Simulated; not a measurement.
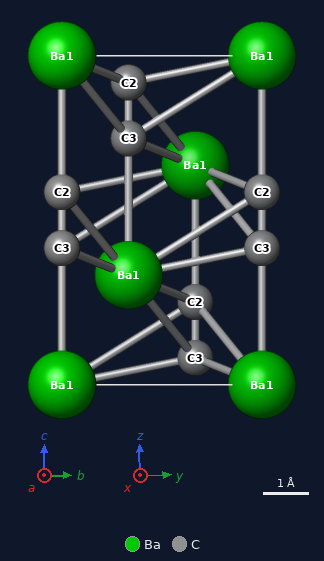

Energy scan for crystalline BaC2 (R-3m), in which the ratio of the cell's length along z to its lengths across, counted as 1 for the reference, is changed at fixed volume (a c/a path), with the atoms kept at their fractional coordinates. x, y and z are the Cartesian axes of the input. The picture shows the reference cell. Style: ball-and-stick. Shown: the conventional cell (3 times the calculation's cell), along the a axis. Lengths and directions refer to the drawn axes.

All numbers below come from DFT LDA, scalar-relativistic, plane waves, PAW. Set-up: plane-wave cutoff 420 eV; k-point mesh 9 × 9 × 9; occupations gaussian; smearing width 0.05 eV; no spin polarisation. Energies (free energies at the smearing named) are counted from the cell as listed in its source, which wasn't relaxed.

```
CELL_PARAMETERS angstrom
2.61882 1.51197 2.48595
-2.61882 1.51197 2.48595
0.00000 -3.02395 2.48595
ATOMIC_POSITIONS crystal
Ba 0.00000 0.00000 0.00000
C 0.58494 0.58494 0.58494
C 0.41506 0.41506 0.41506
```

Give the energy at each point (the relative ratio: 0.80, 0.85, 0.92, 0.96, 1.00, 1.05, 1.10, 1.20, 1.30).

Answer.
```csv
axial ratio over its reference value,ΔE (meV/atom)
0.80,668
0.85,321
0.92,71
0.96,13
1.00,0
1.05,29
1.10,94
1.20,289
1.30,526
```

Of the computed points the lowest is at the relative ratio 1.00, 0 meV/atom. The unrelaxed reference is under a pressure of −5.5 GPa. The distortion keeps the space group R-3m. At the relative ratio 1.30 the cell of the drawing goes a 5.238 → 4.799 Å, b 5.238 → 4.799 Å, c 7.458 → 8.883 Å.

Cost: 9 of the runs behind this (LDA single point; inputs of 3 atoms) took 2.4 to 2.9 s of wall time each (median 2.5 s), on one thread (processor not recorded). The program was a development build.
